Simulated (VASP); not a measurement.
**Rh: geometry relaxation (part 3 of 3)**

Continued. System: Rh (P6₃/mmc, 2 atoms in the cell). Method: Kohn-Sham DFT of a periodic cell, r2SCAN with rVV10, VASP PAW PBE potentials, recommended, no spin polarisation (VASP 6.6.1); cutoff 600 eV, 11×11×6 k-mesh, methfessel-paxton of 0.1 eV. The structure derives from a Materials Project entry.

Geometry of the input (Å; fractional positions):
```
2.7310  0.0000  0.0000
-1.3655  2.3651  0.0000
0.0000  0.0000  4.4285
Rh 0.3333  0.6667  0.2500
Rh 0.6667  0.3333  0.7500
```

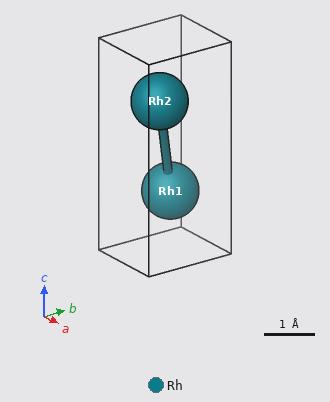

*The geometry at step 4 of the log (ball-and-stick view of the cell of the calculation, seen slightly off an axis; atoms are numbered from 1 in the order of the input).*

### Parts of OUTCAR, continued
```
 -----------------------------------------------------------------------------
  energy-cutoff  :      600.00
  volume of cell :       27.38
      direct lattice vectors                 reciprocal lattice vectors
     2.692712078  0.000000000  0.000000000     0.371372791  0.214412181 -0.000000000
    -1.346356039  2.331957064 -0.000000000     0.000000000  0.428824362 -0.000000000
    -0.000000000  0.000000000  4.360671421    -0.000000000  0.000000000  0.229322484

 POSITION                                       TOTAL-FORCE (eV/Angst)
 -----------------------------------------------------------------------------------
     -0.00000      1.55464      1.09017         0.000000      0.000000      0.000000
      1.34636      0.77732      3.27050        -0.000000     -0.000000      0.000000
 -----------------------------------------------------------------------------------
    total drift:                               -0.000000      0.000000     -0.000000

  FREE ENERGIE OF THE ION-ELECTRON SYSTEM (eV)
  ---------------------------------------------------
  free  energy   TOTEN  =       -47.5806228561 eV

  energy  without entropy=      -47.5803359454  energy(sigma->0) =      -47.58052722

--------------------------------------- Ionic step        6  -------------------------------------------

 number of electron      30.0000004 magnetization

------------------------ aborting loop because EDIFF is reached ----------------------------------------

  FORCE on cell =-STRESS in cart. coord.  units (eV):
  Direction    XX          YY          ZZ          XY          YZ          ZX
  --------------------------------------------------------------------------------------
  -------------------------------------------------------------------------------------
  Total       -0.0666570     -0.0666570     -0.0601912     -0.0000000      0.0000000      0.0000000
  in kB       -3.8926643     -3.8926643     -3.5150709     -0.0000000      0.0000000      0.0000000
  external PRESSURE =      -3.7667999 kB  Pullay stress =       0.0000000 kB

 VOLUME and BASIS-vectors are now :
 -----------------------------------------------------------------------------
  energy-cutoff  :      600.00
  volume of cell :       27.44
      direct lattice vectors                 reciprocal lattice vectors
     2.695531878 -0.000000000  0.000000000     0.370984297  0.214187884  0.000000000
    -1.347765939  2.334399083 -0.000000000     0.000000000  0.428375768 -0.000000000
    -0.000000000  0.000000000  4.360031426    -0.000000000  0.000000000  0.229356145

 POSITION                                       TOTAL-FORCE (eV/Angst)
 -----------------------------------------------------------------------------------
     -0.00000      1.55627      1.09001        -0.000000      0.000000      0.000000
      1.34777      0.77813      3.27002         0.000000     -0.000000      0.000000
 -----------------------------------------------------------------------------------
    total drift:                               -0.000000      0.000000     -0.000000

  FREE ENERGIE OF THE ION-ELECTRON SYSTEM (eV)
  ---------------------------------------------------
  free  energy   TOTEN  =       -47.5806041826 eV

  energy  without entropy=      -47.5801913574  energy(sigma->0) =      -47.58046657

--------------------------------------- Ionic step        7  -------------------------------------------

 number of electron      30.0000004 magnetization

------------------------ aborting loop because EDIFF is reached ----------------------------------------

  FORCE on cell =-STRESS in cart. coord.  units (eV):
  Direction    XX          YY          ZZ          XY          YZ          ZX
  --------------------------------------------------------------------------------------
  -------------------------------------------------------------------------------------
  Total        0.0018293      0.0018293     -0.0288455      0.0000000      0.0000000      0.0000000
  in kB        0.1069513      0.1069513     -1.6864735      0.0000000      0.0000000      0.0000000
  external PRESSURE =      -0.4908570 kB  Pullay stress =       0.0000000 kB

 VOLUME and BASIS-vectors are now :
 -----------------------------------------------------------------------------
  energy-cutoff  :      600.00
  volume of cell :       27.40
      direct lattice vectors                 reciprocal lattice vectors
     2.693864666 -0.000000000  0.000000000     0.371213897  0.214320443  0.000000000
    -1.346932333  2.332955235 -0.000000000     0.000000000  0.428640886 -0.000000000
    -0.000000000  0.000000000  4.360409824    -0.000000000  0.000000000  0.229336241

 POSITION                                       TOTAL-FORCE (eV/Angst)
 -----------------------------------------------------------------------------------
     -0.00000      1.55530      1.09010        -0.000000      0.000000      0.000000
      1.34693      0.77765      3.27031         0.000000     -0.000000      0.000000
 -----------------------------------------------------------------------------------
    total drift:                               -0.000000      0.000000     -0.000000

  FREE ENERGIE OF THE ION-ELECTRON SYSTEM (eV)
  ---------------------------------------------------
  free  energy   TOTEN  =       -47.5806439456 eV

  energy  without entropy=      -47.5803057319  energy(sigma->0) =      -47.58053121

--------------------------------------- Ionic step        8  -------------------------------------------

 number of electron      30.0000004 magnetization

------------------------ aborting loop because EDIFF is reached ----------------------------------------

  FORCE on cell =-STRESS in cart. coord.  units (eV):
  Direction    XX          YY          ZZ          XY          YZ          ZX
  --------------------------------------------------------------------------------------
  -------------------------------------------------------------------------------------
  Total       -0.0003271     -0.0003271     -0.0349834      0.0000000     -0.0000000      0.0000000
  in kB       -0.0191225     -0.0191225     -2.0451918      0.0000000     -0.0000000      0.0000000
  external PRESSURE =      -0.6944789 kB  Pullay stress =       0.0000000 kB

 VOLUME and BASIS-vectors are now :
 -----------------------------------------------------------------------------
  energy-cutoff  :      600.00
  volume of cell :       27.41
      direct lattice vectors                 reciprocal lattice vectors
     2.693961511 -0.000000000  0.000000000     0.371200552  0.214312739  0.000000000
    -1.346980756  2.333039106 -0.000000000     0.000000000  0.428625477 -0.000000000
    -0.000000000  0.000000000  4.360387844    -0.000000000  0.000000000  0.229337397

 POSITION                                       TOTAL-FORCE (eV/Angst)
 -----------------------------------------------------------------------------------
     -0.00000      1.55536      1.09010         0.000000      0.000000      0.000000
      1.34698      0.77768      3.27029        -0.000000     -0.000000      0.000000
 -----------------------------------------------------------------------------------
    total drift:                               -0.000000      0.000000     -0.000000

  FREE ENERGIE OF THE ION-ELECTRON SYSTEM (eV)
  ---------------------------------------------------
  free  energy   TOTEN  =       -47.5806442159 eV

  energy  without entropy=      -47.5803028990  energy(sigma->0) =      -47.58053044

--------------------------------------- Ionic step        9  -------------------------------------------

 number of electron      30.0000004 magnetization

 Free energy of the ion-electron system (eV)
  ---------------------------------------------------
  ext. energy  EPLUGINS =         0.00000000
  ---------------------------------------------------
  free energy    TOTEN  =       -47.58064783 eV

  energy without entropy =      -47.58021463  energy(sigma->0) =      -47.58050343

 E-fermi :  11.8888     XC(G=0): -15.2677     alpha+bet :-18.8548

 val. band max:       11.8881157513   @ k =   0.0909   0.0909   0.3333
 cond. band min:      11.8901891433   @ k =   0.1818  -0.0000   0.3333
 fundamental gap:      0.0020733920
 Fermi energy:        11.8888487549

 k-point     1 :       0.0000    0.0000    0.0000
  band No.  band energies     occupation
      1     -36.8028      2.00000
      2     -36.0960      2.00000
      3     -36.0960      2.00000
      4     -35.9854      2.00000
      5     -35.9796      2.00000
      6     -35.9796      2.00000
      7       3.5474      2.00000
      8       5.4071      2.00000
      9       8.6485      2.00000
     10       8.7181      2.00000
     11       8.7181      2.00000
     12       9.2607      2.00000
     13       9.2607      2.00000
     14       9.8841      2.00000
     15       9.8841      2.00000
     16      12.0336     -0.05983
     17      12.0336     -0.05983
     18      12.7402     -0.00000
     19      20.9973      0.00000

 k-point     2 :       0.0909   -0.0000    0.0000
  band No.  band energies     occupation
      1     -36.7819      2.00000
      2     -36.1431      2.00000
      3     -36.1113      2.00000
      4     -36.0284      2.00000
      5     -35.9941      2.00000
      6     -35.9870      2.00000
      7       3.8527      2.00000
      8       5.6299      2.00000
      9       8.2689      2.00000
     10       8.9489      2.00000
     11       9.0303      2.00000
     12       9.1703      2.00000
     13       9.4731      2.00000
     14       9.5880      2.00000
     15       9.7276      2.00000
     16      10.7223      2.00000
     17      12.1149     -0.00630
     18      14.4729      0.00000
     19      20.9672      0.00000

 k-point     3 :       0.1818   -0.0000    0.0000
  band No.  band energies     occupation
      1     -36.7229      2.00000
      2     -36.2696      2.00000
      3     -36.1571      2.00000
      4     -36.1509      2.00000
      5     -36.0204      2.00000
      6     -36.0080      2.00000
      7       4.6722      2.00000
      8       6.1079      2.00000
      9       7.8599      2.00000
     10       8.5266      2.00000
     11       8.8511      2.00000
     12       9.3643      2.00000
     13       9.6058      2.00000
     14       9.6677      2.00000
     15       9.9602      2.00000
     16      10.0737      2.00000
     17      12.2779     -0.00000
     18      16.7070      0.00000
     19      20.9014      0.00000

 k-point     4 :       0.2727   -0.0000    0.0000
  band No.  band energies     occupation
      1     -36.6360      2.00000
      2     -36.4354      2.00000
      3     -36.3204      2.00000
      4     -36.2010      2.00000
      5     -36.0643      2.00000
      6     -36.0370      2.00000
      7       5.5994      2.00000
      8       6.2025      2.00000
      9       7.3768      2.00000
     10       8.0137      2.00000
     11       8.8265      2.00000
     12       8.9644      2.00000
     13       9.5478      2.00000
     14      10.5680      2.00000
     15      10.6609      2.00000
     16      10.9461      2.00000
     17      12.4182     -0.00000
     18      19.0260      0.00000
     19      20.8839      0.00000

 k-point     5 :       0.3636   -0.0000    0.0000
  band No.  band energies     occupation
      1     -36.5878      2.00000
      2     -36.5387      2.00000
      3     -36.4658      2.00000
      4     -36.2456      2.00000
      5     -36.1220      2.00000
      6     -36.0646      2.00000
      7       5.7368      2.00000
      8       6.1521      2.00000
      9       6.5441      2.00000
     10       8.6440      2.00000
     11       8.8193      2.00000
     12       9.2109      2.00000
     13       9.2458      2.00000
     14      11.5812      2.00012
     15      11.8814      1.12638
     16      12.2709     -0.00000
     17      12.5032     -0.00000
     18      20.5726      0.00000
     19      21.2494      0.00000

 [... the levels of 18 k-points are left out ...]

 k-point    24 :       0.1818    0.0909    0.1667
  band No.  band energies     occupation
      1     -36.6479      2.00000
      2     -36.3353      2.00000
      3     -36.3020      2.00000
      4     -36.1725      2.00000
      5     -36.0601      2.00000
      6     -36.0481      2.00000
      7       5.5218      2.00000
      8       6.5495      2.00000
      9       7.5398      2.00000
     10       7.7808      2.00000
     11       8.5304      2.00000
     12       9.0888      2.00000
     13       9.5191      2.00000
     14      10.0809      2.00000
     15      10.6466      2.00000
     16      10.8072      2.00000
     17      12.2343     -0.00001
     18      16.5567      0.00000
     19      22.8598      0.00000

 [... further k-points ...]

------------------------ aborting loop because EDIFF is reached ----------------------------------------

  FORCE on cell =-STRESS in cart. coord.  units (eV):
  Direction    XX          YY          ZZ          XY          YZ          ZX
  --------------------------------------------------------------------------------------
  -------------------------------------------------------------------------------------
  Total       -0.0027839     -0.0027839      0.0176430      0.0000000      0.0000000      0.0000000
  in kB       -0.1628018     -0.1628018      1.0317696      0.0000000      0.0000000      0.0000000
  external PRESSURE =       0.2353887 kB  Pullay stress =       0.0000000 kB

 VOLUME and BASIS-vectors are now :
 -----------------------------------------------------------------------------
  energy-cutoff  :      600.00
  volume of cell :       27.40
      direct lattice vectors                 reciprocal lattice vectors
     2.694436979 -0.000000000  0.000000000     0.371135049  0.214274920  0.000000000
    -1.347218490  2.333450873  0.000000000     0.000000000  0.428549841  0.000000000
    -0.000000000 -0.000000000  4.357464474    -0.000000000 -0.000000000  0.229491257

 POSITION                                       TOTAL-FORCE (eV/Angst)
 -----------------------------------------------------------------------------------
     -0.00000      1.55563      1.08937         0.000000      0.000000      0.000000
      1.34722      0.77782      3.26810        -0.000000     -0.000000      0.000000
 -----------------------------------------------------------------------------------
    total drift:                               -0.000000      0.000000     -0.000000

  FREE ENERGIE OF THE ION-ELECTRON SYSTEM (eV)
  ---------------------------------------------------
  free  energy   TOTEN  =       -47.5806478294 eV

  energy  without entropy=      -47.5802146283  energy(sigma->0) =      -47.58050343

 reached required accuracy - stopping structural energy minimisation
```

### CONTCAR
```
Rh
   1.00000000000000
     2.6944369794381111   -0.0000000000000000    0.0000000000000000
    -1.3472184897190556    2.3334508731394323    0.0000000000000000
    -0.0000000000000000   -0.0000000000000000    4.3574644742312385
  Rh
     2
Direct
     0.3333333332999970    0.6666666667000030    0.2500000000000000
     0.6666666667000030    0.3333333332999970    0.7500000000000000

  0.00000000E+00  0.00000000E+00  0.00000000E+00
  0.00000000E+00  0.00000000E+00  0.00000000E+00
```

### Trajectory as extended XYZ (Å, eV, eV/Å), 9 frames, from step=0 to step=8
```
2
Lattice="2.7310 0.0000 0.0000 -1.3655 2.3651 0.0000 0.0000 0.0000 4.4285" Properties=species:S:1:pos:R:3:forces:R:3 step=0 energy=-47.53634
Rh    0.0000    1.5767    1.1071    0.0000   0.0000   0.0000
Rh    1.3655    0.7884    3.3214    0.0000   0.0000   0.0000
2
Lattice="2.6034 0.0000 0.0000 -1.3017 2.2546 -0.0000 -0.0000 0.0000 4.2023" Properties=species:S:1:pos:R:3:forces:R:3 step=1 energy=-47.27383
Rh    0.0000    1.5031    1.0506    0.0000   0.0000   0.0000
Rh    1.3017    0.7515    3.1517    0.0000   0.0000   0.0000
2
Lattice="2.6947 0.0000 0.0000 -1.3473 2.3336 -0.0000 -0.0000 0.0000 4.3641" Properties=species:S:1:pos:R:3:forces:R:3 step=2 energy=-47.58056
Rh    0.0000    1.5558    1.0910    0.0000   0.0000   0.0000
Rh    1.3473    0.7779    3.2731    0.0000   0.0000   0.0000
2
Lattice="2.6935 0.0000 0.0000 -1.3467 2.3326 -0.0000 -0.0000 0.0000 4.3620" Properties=species:S:1:pos:R:3:forces:R:3 step=3 energy=-47.58063
Rh    0.0000    1.5551    1.0905    0.0000   0.0000   0.0000
Rh    1.3467    0.7775    3.2715    0.0000   0.0000   0.0000
2
Lattice="2.6927 0.0000 0.0000 -1.3464 2.3320 -0.0000 -0.0000 0.0000 4.3607" Properties=species:S:1:pos:R:3:forces:R:3 step=4 energy=-47.58062
Rh    0.0000    1.5546    1.0902    0.0000   0.0000   0.0000
Rh    1.3464    0.7773    3.2705    0.0000   0.0000   0.0000
2
Lattice="2.6955 -0.0000 0.0000 -1.3478 2.3344 -0.0000 -0.0000 0.0000 4.3600" Properties=species:S:1:pos:R:3:forces:R:3 step=5 energy=-47.58060
Rh    0.0000    1.5563    1.0900    0.0000   0.0000   0.0000
Rh    1.3478    0.7781    3.2700    0.0000   0.0000   0.0000
2
Lattice="2.6939 -0.0000 0.0000 -1.3469 2.3330 -0.0000 -0.0000 0.0000 4.3604" Properties=species:S:1:pos:R:3:forces:R:3 step=6 energy=-47.58064
Rh    0.0000    1.5553    1.0901    0.0000   0.0000   0.0000
Rh    1.3469    0.7777    3.2703    0.0000   0.0000   0.0000
2
Lattice="2.6940 -0.0000 0.0000 -1.3470 2.3330 -0.0000 -0.0000 0.0000 4.3604" Properties=species:S:1:pos:R:3:forces:R:3 step=7 energy=-47.58064
Rh    0.0000    1.5554    1.0901    0.0000   0.0000   0.0000
Rh    1.3470    0.7777    3.2703    0.0000   0.0000   0.0000
2
Lattice="2.6944 -0.0000 0.0000 -1.3472 2.3335 0.0000 -0.0000 -0.0000 4.3575" Properties=species:S:1:pos:R:3:forces:R:3 step=8 energy=-47.58065
Rh    0.0000    1.5556    1.0894    0.0000   0.0000   0.0000
Rh    1.3472    0.7778    3.2681    0.0000   0.0000   0.0000
```

Hardware: one MPI rank of Intel Xeon Platinum 8488C (Sapphire Rapids). Command: `mpirun -np 1 vasp_std > vasp.out`.
